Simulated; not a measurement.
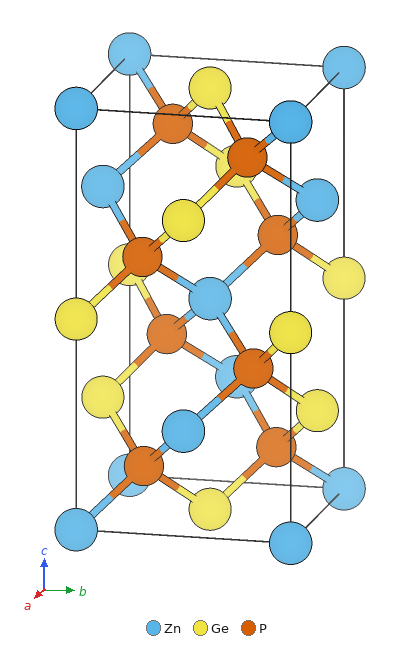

A ball-and-stick rendering, viewed slightly off an axis. One conventional unit cell is framed, with atoms on its boundary repeated.

Bond cut-offs: Ge–P up to 2.91 Å, P–Zn up to 2.98 Å (cut-off distances).

The composition is ZnGeP2.

### What is the name of this structure type?

Chalcopyrite.

### How many neighbours does Zn have, and of what kind?

Four P in a tetrahedral arrangement.

### How do the bonded atoms link up through the crystal?

The bonds build a three-dimensional framework.

It goes back to a structure as deposited in the Crystallography Open Database. Earlier steps of the study may have refined or changed the cell and positions. A calculation with the program used it as input.

At this level of theory the cell isn't at rest (force components up to 0.7 eV/Å), so its distances can differ from those at equilibrium, the more so the softer the solid.

Run time: the PBEsol single point behind this (16 atoms in its input) took 3.1 s (wall time) on 4 threads (processor not recorded). Command: `dft run input.yaml --threads 4 --pin off --max-ram 5120MiB --backend cpu --events-out ev --progress --plain --runs-dir out`. The program was a development build.
